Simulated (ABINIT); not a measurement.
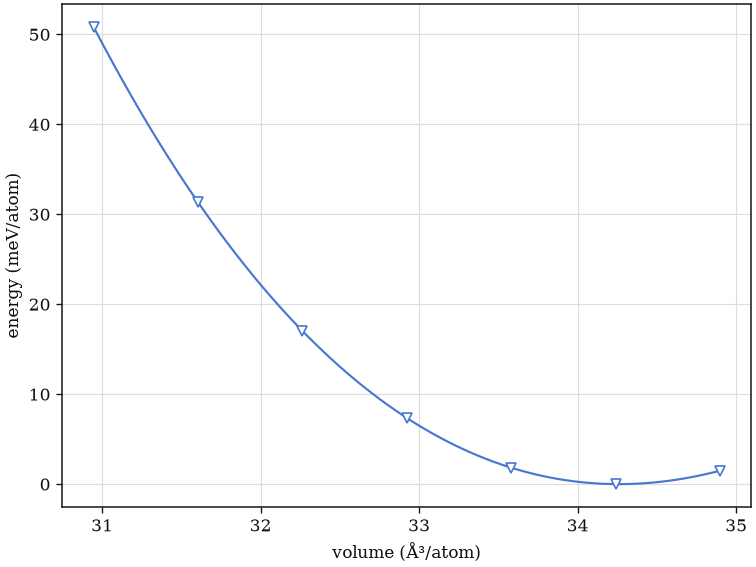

The figure shows the energy against volume.

Calculation (ABINIT 10.8.3): plane-wave DFT, no spin polarisation; energies at scaled volumes of the given cell, shape and fractions fixed, counted from the fit's minimum, third-order Birch-Murnaghan fit. Level: PBEsol.

**For which of these solids was it computed?**
A. CdTe, F-43m (No. 216)
B. BeS, F-43m (No. 216)
C. AlN, Fm-3m (No. 225)

A, CdTe: energy from 0.00 meV/atom to 50.83 meV/atom, V0 34.26 Å³/atom, B0 41.8 GPa. The others give: BeS, energy from 0.24 meV/atom to 17.90 meV/atom, V0 14.15 Å³/atom, B0 97.4 GPa; AlN, energy from 0.37 meV/atom to 32.91 meV/atom, V0 8.314 Å³/atom, B0 263 GPa.

For AlN, limits of the calculation: pressures at fixed basis lie under the slope of the energies.

For BeS, limits of the calculation: pressures at fixed basis lie under the slope of the energies.

For CdTe, limits of the calculation: pressures at fixed basis lie under the slope of the energies.

Run times: 3 timed runs behind this (PBEsol equation of state; inputs of 2 atoms) took 66 s to 4.5 min of wall time each, on one thread of various AMD EPYC and Arm Neoverse processors. Launch command: `abinit run.abi > log 2>&1`. The hosts were shared with other jobs.
